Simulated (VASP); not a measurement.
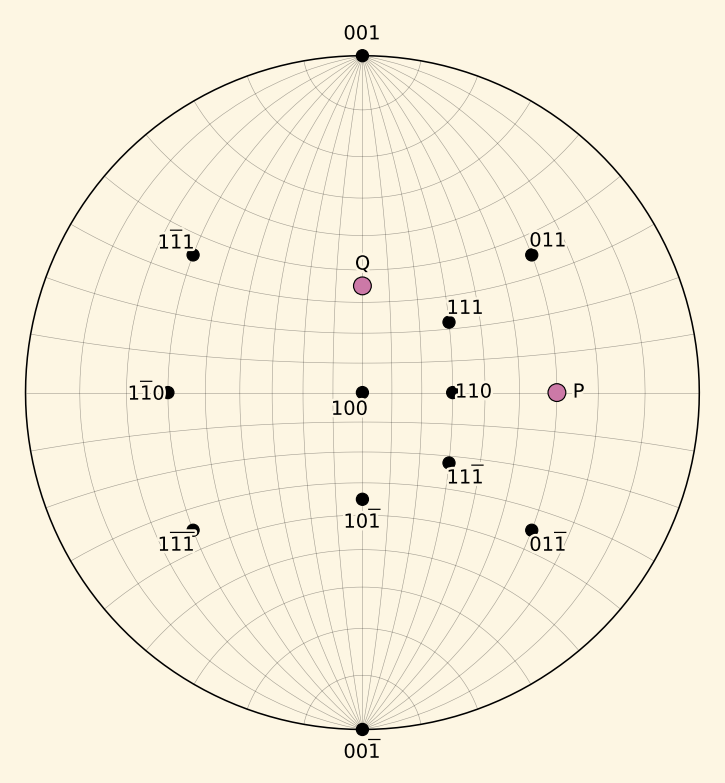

For BaTiO₃, an entry of the Crystallography Open Database, as set up for an electronic-structure calculation: stereographic projection of plane normals (upper hemisphere) centred on (1 0 0). Geometry calculated from the standardised cell; symmetry tolerance 0.002 Å.

a = 5.655 Å, b = 5.655 Å, c = 6.955 Å, α = 90.00°, β = 90.00°, γ = 120.00°.

**Index the poles marked P, Q.**

P is (0 1 0), in four indices (0 1 −1 0), 60.0° from the centre; Q is (1 0 1), in four indices (1 0 −1 1), 35.1° from the centre.

**What is the angle between the normals of (1 1 −1) and (0 1 0), and what are their d_hkl = 1/|g|?**

36.7°; d = 2.619 Å and 4.897 Å.

Timing: the PBE single point behind this (5 atoms in its input) took 1.8 min on one MPI rank of Intel Xeon Platinum 8375C (Ice Lake). Launch command: `mpirun -np 1 vasp_std > vasp.out`. The host was shared with other jobs.
